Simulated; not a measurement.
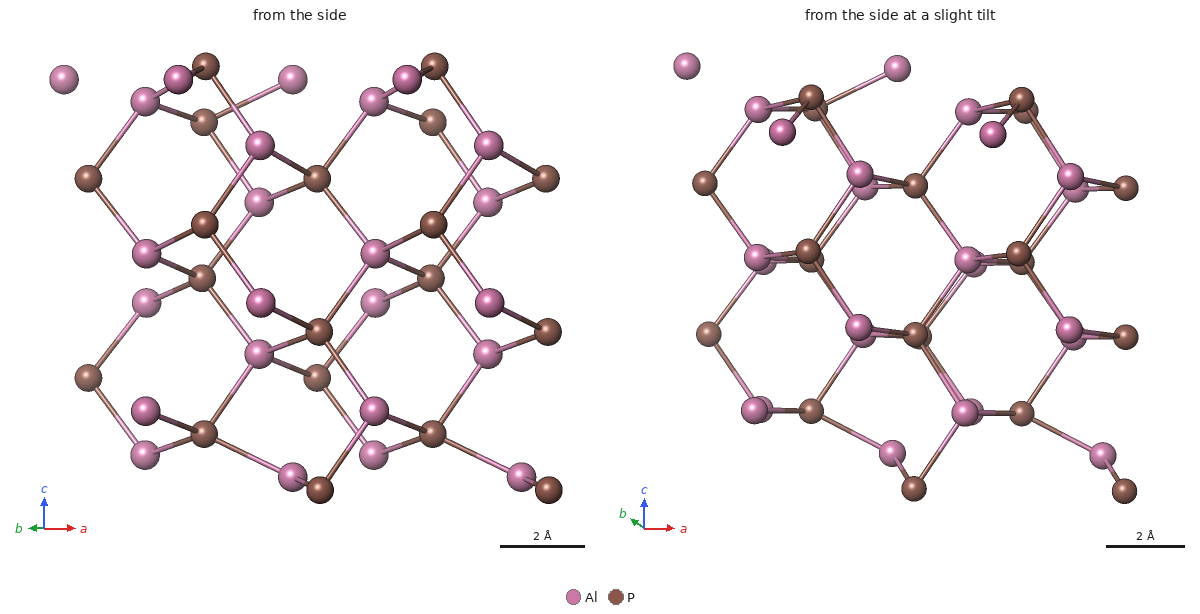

A ball-and-stick picture of a periodic slab, seen from the side and from the side at a slight tilt. The surface normal points up in side views; the vacuum is left out. 2×1 cells are drawn in the plane, with atoms at the edges repeated.

The cell holds 10 Al, 9 P. The slab was cut from bulk AlP (F-43m).

How far does the slab extend along the normal?

About 10 Å from the lowest to the highest atom.

Which crystal face is exposed?

(2 1 0).

It goes back to a structure based on an entry of the Crystallography Open Database, from which, or from its relaxed cell, a slab was cut. The atoms were relaxed in a fixed cell with the program, DFT PBEsol, scalar-relativistic, plane waves, PAW.

Timing: the PBEsol relaxation behind this (19 atoms in its input) took 9.8 min of wall time on 2 threads (processor not recorded). The program was a development build.
